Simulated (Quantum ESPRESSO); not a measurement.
Relaxation of cell and atoms, with input and output: ZrO2 (part 2 of 2)

The same run, continued: ZrO2 (P2₁/c, 12 atoms in the cell); Kohn-Sham DFT of a periodic cell, PBE with D3, PseudoDojo 0.4.1 SR PBE standard, no spin polarisation (Quantum ESPRESSO 7.5); cutoff 1142.88 eV, 3×3×3 k-mesh, fermi-dirac of 0.05 eV. The structure derives from an entry of the Crystallography Open Database.

Geometry of the input (Å; fractional positions):
```
5.1487  0.0000  0.0000
0.0000  5.2023  0.0000
-0.8478  0.0000  5.2552
Zr 0.2762  0.4603  0.7090
Zr 0.7238  0.9603  0.7910
Zr 0.7238  0.5397  0.2910
Zr 0.2762  0.0397  0.2090
O  0.0694  0.1685  0.8463
O  0.9306  0.6685  0.6537
O  0.9306  0.8315  0.1537
O  0.0694  0.3315  0.3463
O  0.4490  0.7441  0.9792
O  0.5510  0.2441  0.5208
O  0.5510  0.2559  0.0208
O  0.4490  0.7559  0.4792
```

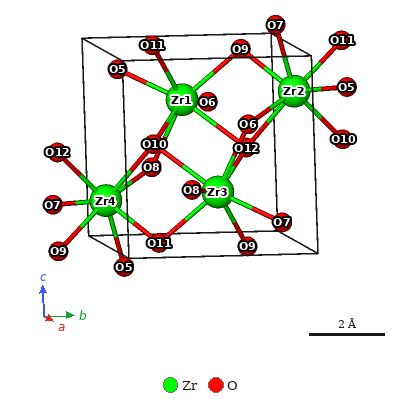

**Figure 1.** The structure as given in the input (ball-and-stick view of the cell of the calculation, seen slightly off an axis; bonded neighbours outside the cell are drawn too; atoms are numbered from 1 in the order of the input).

## Output, continued
```
     iteration # 10     ecut=    84.00 Ry     beta= 0.50
     Davidson diagonalization with overlap
     ethr =  1.70E-09,  avg # of iterations =  2.0

     total energy              =    -671.46007968 Ry
     estimated scf accuracy    <       0.00000009 Ry

[... 55 further cycles ...]
     iteration #  5     ecut=    84.00 Ry     beta= 0.50
     Davidson diagonalization with overlap
     ethr =  1.72E-05,  avg # of iterations =  4.1

     total energy              =    -671.46181634 Ry
     estimated scf accuracy    <       0.00064283 Ry

     iteration #  6     ecut=    84.00 Ry     beta= 0.50
     Davidson diagonalization with overlap
     ethr =  6.70E-07,  avg # of iterations =  7.5

     total energy              =    -671.46198954 Ry
     estimated scf accuracy    <       0.00012913 Ry

     iteration #  7     ecut=    84.00 Ry     beta= 0.50
     Davidson diagonalization with overlap
     ethr =  1.35E-07,  avg # of iterations =  3.0

     total energy              =    -671.46203183 Ry
     estimated scf accuracy    <       0.00004655 Ry

     iteration #  8     ecut=    84.00 Ry     beta= 0.50
     Davidson diagonalization with overlap
     ethr =  4.85E-08,  avg # of iterations =  2.0

     total energy              =    -671.46203419 Ry
     estimated scf accuracy    <       0.00000537 Ry

     iteration #  9     ecut=    84.00 Ry     beta= 0.50
     Davidson diagonalization with overlap
     ethr =  5.59E-09,  avg # of iterations =  3.9

     total energy              =    -671.46203601 Ry
     estimated scf accuracy    <       0.00000121 Ry

     iteration # 10     ecut=    84.00 Ry     beta= 0.50
     Davidson diagonalization with overlap
     ethr =  1.26E-09,  avg # of iterations =  2.0

     total energy              =    -671.46203620 Ry
     estimated scf accuracy    <       0.00000004 Ry

     iteration # 11     ecut=    84.00 Ry     beta= 0.50
     Davidson diagonalization with overlap
     ethr =  3.65E-11,  avg # of iterations =  4.3

     total energy              =    -671.46203621 Ry
     estimated scf accuracy    <          4.7E-09 Ry

     iteration # 12     ecut=    84.00 Ry     beta= 0.50
     Davidson diagonalization with overlap
     ethr =  4.87E-12,  avg # of iterations =  2.0

     total energy              =    -671.46203621 Ry
     estimated scf accuracy    <          5.9E-10 Ry

     iteration # 13     ecut=    84.00 Ry     beta= 0.50
     Davidson diagonalization with overlap
     ethr =  6.15E-13,  avg # of iterations =  4.0

     total energy              =    -671.46203621 Ry
     estimated scf accuracy    <          1.4E-10 Ry

     iteration # 14     ecut=    84.00 Ry     beta= 0.50
     Davidson diagonalization with overlap
     ethr =  1.42E-13,  avg # of iterations =  2.0

     End of self-consistent calculation

          k = 0.0000 0.0000 0.0000 ( 12541 PWs)   bands (ev):

   -37.1710 -37.1108 -37.1048 -37.1030 -15.7820 -15.7256 -15.7202 -15.4086
   -15.3089 -15.2636 -15.2034 -15.1696 -15.1333 -15.1139 -15.0637 -14.9880
    -7.0951  -6.1156  -5.9387  -5.8866  -5.3699  -5.2808  -5.0885  -4.9721
     5.4622   5.4622   5.9225   6.0638   6.0677   6.4177   7.1791   7.3530
     7.6491   7.7902   7.8936   7.9472   8.5354   8.6235   8.6330   8.6508
     8.8302   9.2724   9.2939   9.5714   9.7899   9.8578  10.2106  10.3961
    14.4421  14.7424  15.0532  15.3227  15.3726  15.7482  15.9084  16.1607
    16.2591  16.6961  16.8482  16.9381  17.2111  17.3881

          k = 0.0015 0.0000 0.3257 ( 12479 PWs)   bands (ev):

   -37.1555 -37.1247 -37.1048 -37.1046 -15.6903 -15.6374 -15.5826 -15.4892
   -15.4503 -15.2594 -15.1961 -15.1842 -15.1469 -15.1185 -15.0964 -15.0829
    -6.6968  -6.0102  -5.9770  -5.9068  -5.4445  -5.3552  -5.2758  -5.0947
     5.7177   5.9511   6.0782   6.2697   6.6766   6.8311   6.8919   7.1271
     7.1593   7.7827   7.8464   7.9377   8.1067   8.2583   8.4953   8.6485
     8.9419   9.0050   9.1549   9.4373   9.7691   9.8298   9.8926  10.0630
    14.5381  14.7500  14.8152  15.0882  15.7734  15.7950  16.2113  16.2557
    16.4089  16.4604  17.0361  17.3334  17.6875  17.7230

          k = 0.0000 0.3279 0.0000 ( 12475 PWs)   bands (ev):

   -37.1581 -37.1303 -37.1013 -37.0999 -15.6894 -15.6575 -15.5793 -15.4345
   -15.3969 -15.2953 -15.2651 -15.2247 -15.1696 -15.1543 -15.0687 -15.0073
    -6.6737  -6.0482  -5.8671  -5.8051  -5.5089  -5.3946  -5.2605  -5.1817
     5.6552   5.7785   5.9797   6.3293   6.4053   6.6144   6.8640   6.9974
     7.0748   7.6727   8.0559   8.0635   8.2271   8.5521   8.8861   8.9016
     8.9779   9.0229   9.3960   9.4841   9.4858   9.6940  10.0554  10.0965
    14.8596  14.9894  15.0803  15.2577  15.3777  15.6305  15.8910  16.0397
    16.2993  16.6568  16.9306  17.1620  17.4858  17.5072

          k = 0.0015 0.3279 0.3257 ( 12481 PWs)   bands (ev):

   -37.1459 -37.1282 -37.1103 -37.1053 -15.6318 -15.5829 -15.5307 -15.5233
   -15.4455 -15.3632 -15.2522 -15.1962 -15.1570 -15.1260 -15.0940 -15.0589
    -6.4327  -6.0418  -5.9538  -5.9339  -5.4587  -5.3799  -5.3188  -5.2230
     6.0192   6.1185   6.2080   6.3864   6.5440   6.7189   6.8440   7.1314
     7.2726   7.5474   7.6966   7.9646   8.1981   8.3780   8.5575   8.6099
     8.7269   8.9393   9.2741   9.4151   9.5849   9.6995   9.8257   9.9361
    14.7000  14.8050  15.0172  15.0390  15.4494  15.6682  16.0600  16.2061
    16.4050  16.5266  17.0553  17.0702  17.4431  17.6212

          k = 0.3328 0.0000 0.0552 ( 12507 PWs)   bands (ev):

   -37.1561 -37.1198 -37.1144 -37.0993 -15.7050 -15.6375 -15.6077 -15.4569
   -15.3287 -15.2714 -15.2666 -15.2462 -15.1401 -15.1348 -15.0944 -15.0575
    -6.7110  -5.9659  -5.9276  -5.8860  -5.4674  -5.2875  -5.2361  -5.2182
     5.4849   5.8219   6.0941   6.0971   6.1730   6.3961   7.0032   7.0825
     7.5243   7.6113   7.9837   8.1546   8.2721   8.4565   8.7422   8.9905
     9.0242   9.1314   9.1472   9.5587   9.7073   9.8169   9.9406  10.3428
    14.1816  14.8025  15.0006  15.0440  15.6435  15.7455  15.7554  16.0799
    16.6782  16.6884  16.9311  16.9644  17.4221  17.6723

          k = 0.3343 0.0000 0.3809 ( 12483 PWs)   bands (ev):

   -37.1367 -37.1293 -37.1237 -37.1000 -15.6124 -15.5572 -15.5331 -15.5154
   -15.4409 -15.3902 -15.3184 -15.1953 -15.1164 -15.1077 -15.1064 -15.0800
    -6.3292  -6.0215  -5.8686  -5.8507  -5.5770  -5.4514  -5.3186  -5.3048
     5.8570   6.0573   6.1279   6.3852   6.4044   6.5740   7.1458   7.1479
     7.3511   7.4014   7.6009   8.0134   8.0343   8.6343   8.6710   8.7926
     8.9846   8.9999   9.1608   9.2705   9.4444   9.6397   9.9887  10.2016
    14.1538  14.4752  15.1058  15.2689  15.4075  15.6910  15.9736  16.2297
    16.5670  16.6927  16.9610  17.2175  17.6310  17.8659

          k = 0.3312 0.0000-0.2705 ( 12491 PWs)   bands (ev):

   -37.1518 -37.1194 -37.1099 -37.1086 -15.6795 -15.6698 -15.5617 -15.5268
   -15.3675 -15.3259 -15.2710 -15.2391 -15.1230 -15.1217 -15.0646 -14.9990
    -6.5534  -6.0504  -5.9123  -5.8609  -5.4090  -5.3555  -5.3042  -5.2782
     5.8326   5.9973   6.0210   6.2825   6.3292   6.6590   6.7728   6.8901
     7.3665   7.9330   7.9598   8.0869   8.1394   8.3976   8.5518   8.9072
     9.0605   9.1589   9.2900   9.3710   9.3884   9.7494   9.7536  10.1393
    14.3307  14.5028  15.0497  15.2690  15.5370  15.5897  15.8837  15.9568
    16.2784  16.7626  17.1923  17.3421  17.6001  17.7034

          k = 0.3328 0.3279 0.0552 ( 12503 PWs)   bands (ev):

   -37.1468 -37.1292 -37.1100 -37.1036 -15.6778 -15.6126 -15.5620 -15.5078
   -15.4315 -15.3448 -15.2276 -15.1969 -15.1432 -15.1104 -15.0939 -15.0514
    -6.4861  -6.0453  -5.8731  -5.8637  -5.5481  -5.4158  -5.2634  -5.2348
     5.7297   6.0677   6.2410   6.3895   6.4506   6.6951   6.8960   7.0344
     7.3629   7.5648   7.7731   8.0493   8.2741   8.4075   8.5834   8.8004
     8.8719   9.0885   9.2407   9.4142   9.4830   9.7156   9.7555   9.9307
    14.4892  14.6769  15.0276  15.2419  15.6661  15.6856  15.9153  16.0829
    16.1568  16.3359  17.2539  17.4578  17.6025  17.6676

          k = 0.3343 0.3279 0.3809 ( 12483 PWs)   bands (ev):

   -37.1332 -37.1272 -37.1218 -37.1074 -15.6902 -15.6380 -15.6249 -15.5633
   -15.3360 -15.3268 -15.2143 -15.1528 -15.1291 -15.1187 -15.0905 -15.0690
    -6.3061  -6.1648  -6.1322  -5.9520  -5.3742  -5.3381  -5.2929  -5.1722
     6.0117   6.2816   6.3391   6.4466   6.6352   6.7049   6.8239   7.0725
     7.4112   7.5984   7.8546   7.9099   8.2603   8.2864   8.4963   8.6607
     8.7687   8.9063   9.1044   9.2295   9.3040   9.6624   9.7044   9.9519
    14.2924  14.6636  14.9828  15.1707  15.3906  15.6531  15.8805  16.1270
    16.2306  16.5976  16.8381  17.2464  17.5803  17.7867

          k = 0.3312 0.3279-0.2705 ( 12487 PWs)   bands (ev):

   -37.1437 -37.1273 -37.1108 -37.1077 -15.7450 -15.6976 -15.6608 -15.5523
   -15.3513 -15.2451 -15.2042 -15.1704 -15.1298 -15.0939 -15.0613 -15.0186
    -6.5331  -6.2195  -6.0501  -5.9506  -5.4132  -5.3443  -5.1404  -5.0833
     5.9454   6.1479   6.3063   6.3739   6.6150   6.7019   6.8105   7.1311
     7.1983   7.5826   7.7885   8.1524   8.2137   8.3478   8.5704   8.7376
     8.8961   9.0659   9.1495   9.2712   9.4232   9.5454   9.7557   9.8715
    14.4611  14.5697  15.0514  15.1850  15.3923  15.5390  15.8618  16.0125
    16.3331  16.4824  16.7076  17.0876  17.4050  17.6167

     the Fermi energy is    12.2368 ev

!    total energy              =    -671.46203621 Ry
     estimated scf accuracy    <          5.9E-12 Ry
     smearing contrib. (-TS)   =       0.00000000 Ry
     internal energy E=F+TS    =    -671.46203621 Ry

     The total energy is F=E-TS. E is the sum of the following terms:
     one-electron contribution =    -132.15565615 Ry
     hartree contribution      =     123.35536853 Ry
     xc contribution           =    -147.65902682 Ry
     ewald contribution        =    -514.85649429 Ry
     DFT-D3 Dispersion         =      -0.14622748 Ry

     convergence has been achieved in  14 iterations

     Forces acting on atoms (cartesian axes, Ry/au):

     atom    1 type  1   force =    -0.00006260    0.00006936   -0.00005369
     atom    2 type  1   force =     0.00006260    0.00006936    0.00005369
     atom    3 type  1   force =     0.00006260   -0.00006936    0.00005369
     atom    4 type  1   force =    -0.00006260   -0.00006936   -0.00005369
     atom    5 type  2   force =    -0.00006965    0.00003653    0.00007389
     atom    6 type  2   force =     0.00006965    0.00003653   -0.00007389
     atom    7 type  2   force =     0.00006965   -0.00003653   -0.00007389
     atom    8 type  2   force =    -0.00006965   -0.00003653    0.00007389
     atom    9 type  2   force =     0.00017169    0.00023608   -0.00025087
     atom   10 type  2   force =    -0.00017169    0.00023608    0.00025087
     atom   11 type  2   force =    -0.00017169   -0.00023608    0.00025087
     atom   12 type  2   force =     0.00017169   -0.00023608   -0.00025087

     Total force =     0.000828     Total SCF correction =     0.000004

     Computing stress (Cartesian axis) and pressure

          total   stress  (Ry/bohr**3)                   (kbar)     P=        0.17
   0.00000213   0.00000000  -0.00000031            0.31        0.00       -0.05
   0.00000000   0.00000032   0.00000000            0.00        0.05        0.00
  -0.00000031   0.00000000   0.00000099           -0.05        0.00        0.15

=------------------------------------------------------------------------------=
   JOB DONE.
=------------------------------------------------------------------------------=
```

## Summary

| quantity | value |
| --- | --- |
| outcome | converged |
| space group (tolerance 0.01 Å) | P2₁/c (14) |
| electrons treated | 96 |
| free energy | −9135.7064 eV |
| Fermi energy | 12.237 eV |
| gap on the k-point mesh | 3.76 eV |
| pressure | 0.02 GPa |
| final volume | 142.36 Å³ |
| largest force (length of the vector) at the end | 0.010 eV/Å |
| final cell | a = 5.161 Å, b = 5.235 Å, c = 5.345 Å, α = 90.00°, β = 99.69°, γ = 90.00° |
| hardware | 1 thread of Arm Neoverse V1, 24 GiB of memory available, shared host |
| wall time | 23 min |
| peak memory | 0.31 GiB |
